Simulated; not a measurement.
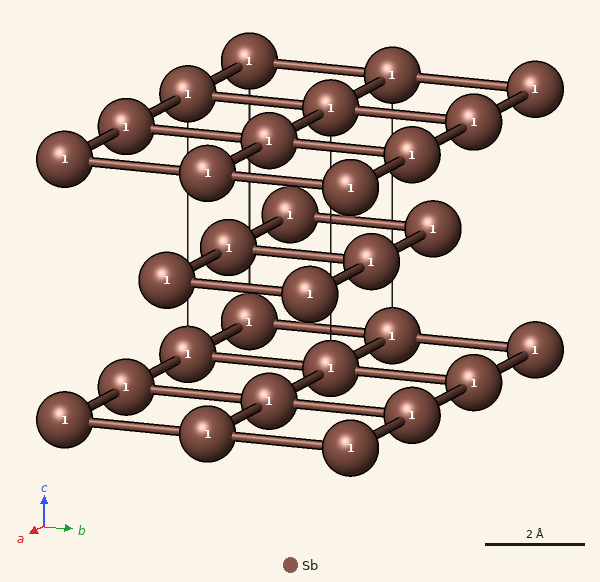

This is a symmetric starting cell of Sb. The picture is a ball-and-stick view of the conventional cell (2 times the calculation's cell), repeated 3 × 2 × 1 with one cell outlined, seen slightly off an axis. Lengths and directions refer to the drawn axes.

These are results of DFT PBEsol, scalar-relativistic, plane waves, PAW, not measurements. Set-up: plane-wave cutoff 420 eV; k-point mesh 16 × 16 × 16; occupations gaussian; smearing width 0.1 eV; no spin polarisation.

The variant: The cell is strained by +0.5 % along c, +0.2 % along [1 1 0], −7.8 % along [1 −1 0] (volume −7.1 %), the atoms keeping their fractional coordinates. No relaxation follows. The starting cell wasn't computed here and needn't be at equilibrium, so the pressure needn't be due to the change alone.

Question: What is the effect?

Answer: The pressure is 4.6 GPa (not all of it need come from the change, since the unchanged cell can be under pressure at this level too). The principal stresses (compression positive) are 7.3 GPa along [1 1 0], 4.1 GPa along [1 −1 0], 2.4 GPa along c. All forces vanish by symmetry. Near-neighbour distances before and after: Sb–Sb 3.153 → 3.037 Å. The space group (tolerance 0.01 Å) goes from I4/mmm (No. 139) to Fmmm (No. 69).

The changed structure in the same view:

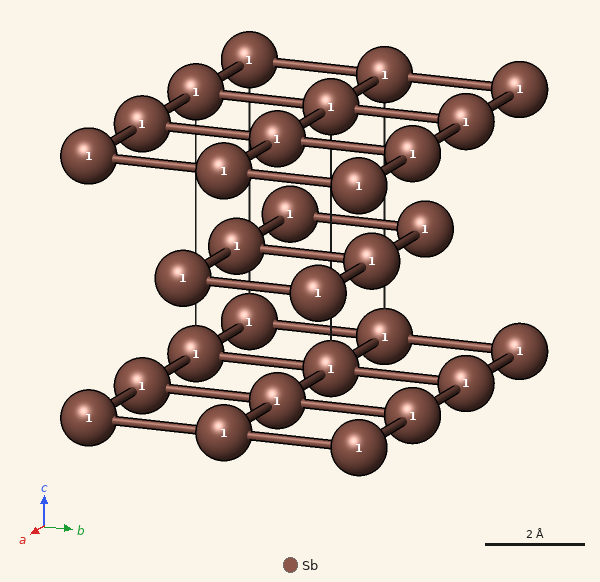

Cost: the PBEsol single point behind this took 23 s of wall time on one thread (processor not recorded). Command: `dft run input.yaml --threads 1 --pin off --max-ram 1331MiB --backend cpu --events-out ev --progress --plain --runs-dir out`. The program was a development build.
